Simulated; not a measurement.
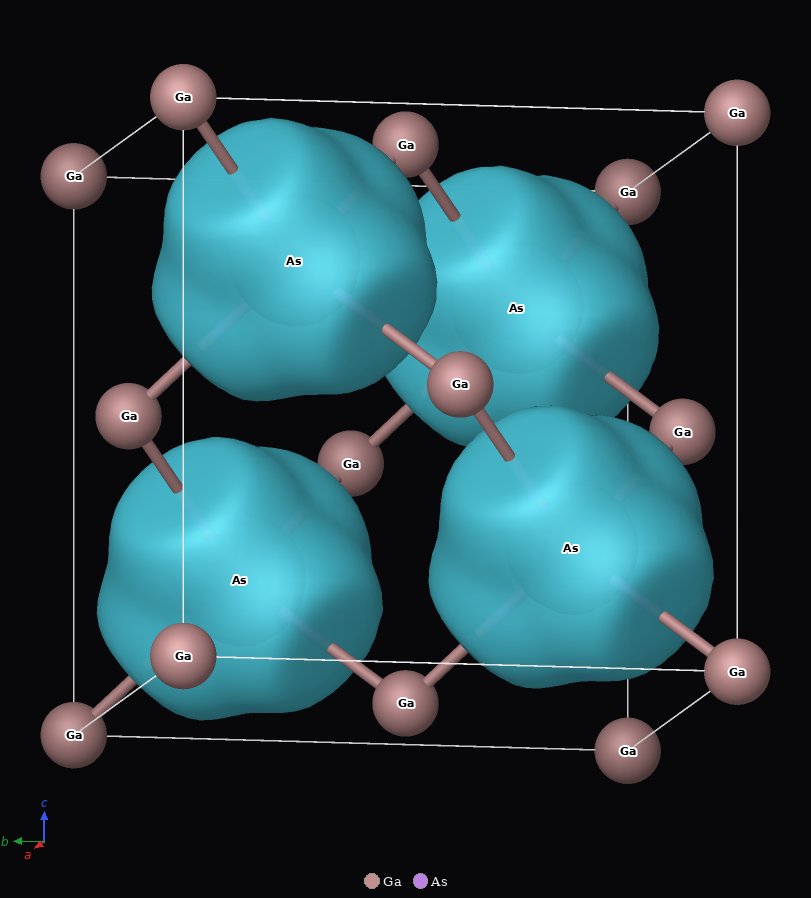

GaAs. Isosurface of the electron localisation function at 0.55 (cyan), seen at an oblique angle. Only the valence region is drawn (cores and ρ < 0.01 e/Å³ removed). Sticks mark near contacts.

Space group F-43m.

These are results of an electronic-structure code, DFT PBEsol, scalar-relativistic, plane waves, PAW, not measurements.

Core electrons are frozen (PAW), and the valence fields are smoothed inside the atomic spheres.

Question: Identify the bonds, lone pairs and shells in this picture.

Answer: The ELF exceeds this value in four regions on As in which the atom's valence shell and bonds are merged, counted in one cell of 8 atoms. Any copies at cell faces, edges or corners count once. Along the contacts the grid gives the following. Ga–As (2.45 Å): the ELF peaks at about 0.80 between the atoms, as expected for a covalent bond.

Question: Does the calculation give a band gap?

Answer: It is gapped, with a Kohn–Sham gap of 0.42 eV at the computed k-points (the band edges may lie off the mesh, which would make the gap smaller).

Run time: a run of the PBEsol cell relaxation behind this (2 atoms in its input) took 1.8 s of wall time on 4 threads of AMD EPYC 9R45 (Zen 5), with a peak memory of 0.49 GiB. The host was shared, so the time is rough. The program was a development build.
